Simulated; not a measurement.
**Sr₇ScTi₆O₂₁ (cell with a defect): density, localisation and related maps**

The calculation's input:

```
crystal:
  lattice:
    - [-3.8911418854, 3.8911418854, -3.8911418854]
    - [7.7822837707, 3.8911418854, 0.0]
    - [0.0, -7.7822837707, -3.8911418854]
  atoms:
    - { symbol: Sr, position: [0.8571428571, 0.4285714286, 0.1428571429] }
    - { symbol: Sr, position: [0.1428571429, 0.5714285714, 0.8571428571] }
    - { symbol: Sr, position: [0.5714285714, 0.2857142857, 0.4285714286] }
    - { symbol: Sr, position: [0.4285714286, 0.7142857143, 0.5714285714] }
    - { symbol: Sr, position: [0.7142857143, 0.8571428571, 0.2857142857] }
    - { symbol: Sr, position: [0.0, 0.0, 0.0] }
    - { symbol: Sr, position: [0.2857142857, 0.1428571429, 0.7142857143] }
    - { symbol: Sc, position: [0.0714285714, 0.2857142857, 0.4285714286], spin: 0.143 }
    - { symbol: Ti, position: [0.3571428571, 0.4285714286, 0.1428571429] }
    - { symbol: Ti, position: [0.7857142857, 0.1428571429, 0.7142857143] }
    - { symbol: Ti, position: [0.6428571429, 0.5714285714, 0.8571428571] }
    - { symbol: Ti, position: [0.9285714286, 0.7142857143, 0.5714285714] }
    - { symbol: Ti, position: [0.2142857143, 0.8571428571, 0.2857142857] }
    - { symbol: Ti, position: [0.5, 0.0, 0.0] }
    - { symbol: O, position: [0.2142857143, 0.3571428571, 0.2857142857], spin: 0.143 }
    - { symbol: O, position: [0.5, 0.5, 0.0] }
    - { symbol: O, position: [0.9285714286, 0.2142857143, 0.5714285714], spin: 0.143 }
    - { symbol: O, position: [0.7857142857, 0.6428571429, 0.7142857143] }
    - { symbol: O, position: [0.0714285714, 0.7857142857, 0.4285714286] }
    - { symbol: O, position: [0.3571428571, 0.9285714286, 0.1428571429] }
    - { symbol: O, position: [0.6428571429, 0.0714285714, 0.8571428571] }
    - { symbol: O, position: [0.3571428571, 0.4285714286, 0.6428571429], spin: 0.143 }
    - { symbol: O, position: [0.6428571429, 0.5714285714, 0.3571428571] }
    - { symbol: O, position: [0.0714285714, 0.2857142857, 0.9285714286] }
    - { symbol: O, position: [0.9285714286, 0.7142857143, 0.0714285714] }
    - { symbol: O, position: [0.2142857143, 0.8571428571, 0.7857142857] }
    - { symbol: O, position: [0.5, 0.0, 0.5] }
    - { symbol: O, position: [0.7857142857, 0.1428571429, 0.2142857143], spin: 0.143 }
    - { symbol: O, position: [0.1428571429, 0.0714285714, 0.3571428571], spin: 0.143 }
    - { symbol: O, position: [0.4285714286, 0.2142857143, 0.0714285714] }
    - { symbol: O, position: [0.8571428571, 0.9285714286, 0.6428571429] }
    - { symbol: O, position: [0.7142857143, 0.3571428571, 0.7857142857] }
    - { symbol: O, position: [0.0, 0.5, 0.5], spin: 0.143 }
    - { symbol: O, position: [0.2857142857, 0.6428571429, 0.2142857143] }
    - { symbol: O, position: [0.5714285714, 0.7857142857, 0.9285714286] }
  host:
    lattice:
      - [3.8911418854, 0.0, 0.0]
      - [0.0, 3.8911418854, 0.0]
      - [0.0, 0.0, 3.8911418854]
    atoms:
      - { symbol: Sr, position: [0.0, 0.0, 0.0] }
      - { symbol: Ti, position: [0.5, 0.5, 0.5] }
      - { symbol: O, position: [0.5, 0.0, 0.5] }
      - { symbol: O, position: [0.5, 0.5, 0.0] }
      - { symbol: O, position: [0.0, 0.5, 0.5] }
basis:
  ecutwfc: 420
  xc_grid: 2
kpoints:
  mp_grid: { grid: [3, 3, 3], shift: [0.0, 0.0, 0.0] }
hamiltonian:
  xc: pbesol
scf:
  occupations: { method: gaussian, width: 0.02 }
  lower_state_search: "off"
output:
  forces: true
  stress: false
  eigenvalues: true
  populations: true
  charged_corrections: { defect_position: [0.07142857, 0.28571429, 0.42857143] }
  write_density: true
  write_potential: true
  elf: true
  volumetric_format: npy
magnetization:
  spin_polarized: true
relax:
  adjacent_minimum: "off"
  f_tol: 0.03
  max_steps: 40
```

Run with:

```sh
dft run input.yaml --threads 8 --pin off --max-ram 16384MiB --backend cpu --events-out ev --progress --plain --runs-dir out
```

The fields are those of the run's last geometry, not of the input's.

The program warned that a starting moment wasn't kept; spin-polarised, but the moments vanished.

Computed with DFT PBEsol, scalar-relativistic, plane waves, PAW.

Core electrons are frozen (PAW), and the valence fields are smoothed inside the atomic spheres.

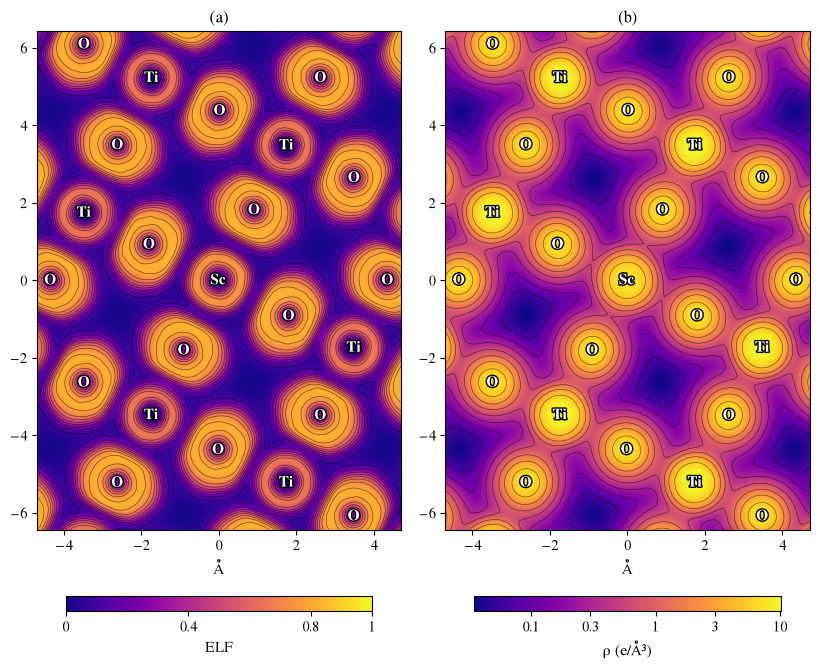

Figure 1. (a) electron localisation function; (b) valence pseudo-density on the (101) plane of the calculation cell.

### What does the map show?

Atoms in the plane: Sc, Ti and O.
Ti–O (1.87 Å): the density is about 0.89 e/Å³ at the midpoint; the ELF peaks at about 0.85 in the valence shell of O, 0.6 Å from its nucleus, and is about 0.25 at the midpoint (no localised pair shows between them).
Sc–O (2.02 Å): ρ at the midpoint is about 0.6 e/Å³; the ELF peaks at about 0.85 in the valence shell of O, 0.6 Å from its nucleus, and drops to about 0.15 between the two atoms; no shared electron pair shows on this line.
Ti–O (1.93 Å): ρ is about 0.75 e/Å³ halfway; the ELF peaks at about 0.85 in the valence shell of O, 0.6 Å from its nucleus, and is about 0.20 at the midpoint; no shared electron pair shows on this line.
Between the atoms the lowest density in this plane is 0.04 e/Å³.
The features right at Sc and Ti lie inside the PAW spheres, where the map follows smoothed inner orbitals and isn't to be read closely.

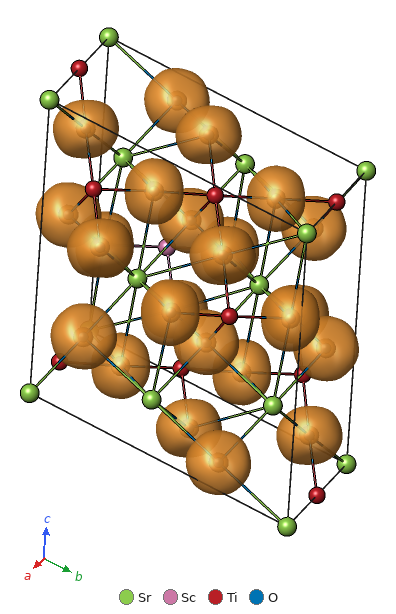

Figure 2. Isosurface of the ELF at 0.6 (orange), seen slightly off an axis. Core shells and regions of very low density are left out. Sticks mark near contacts.

### Describe the localisation domains.

At this value the surface marks out 21 regions wrapped around O (the valence shell of each), counted in one cell of 35 atoms. Regions shared between cells count once.

### Does the calculation make it a metal, or give it a gap?

It has no gap at the Fermi level in this calculation.

A run of the PBEsol relaxation behind this (35 atoms in its input) took 80 s of wall time on 8 threads of Arm Neoverse V2, with a peak memory of 2.7 GiB. The machine was shared, and the program was a development build.
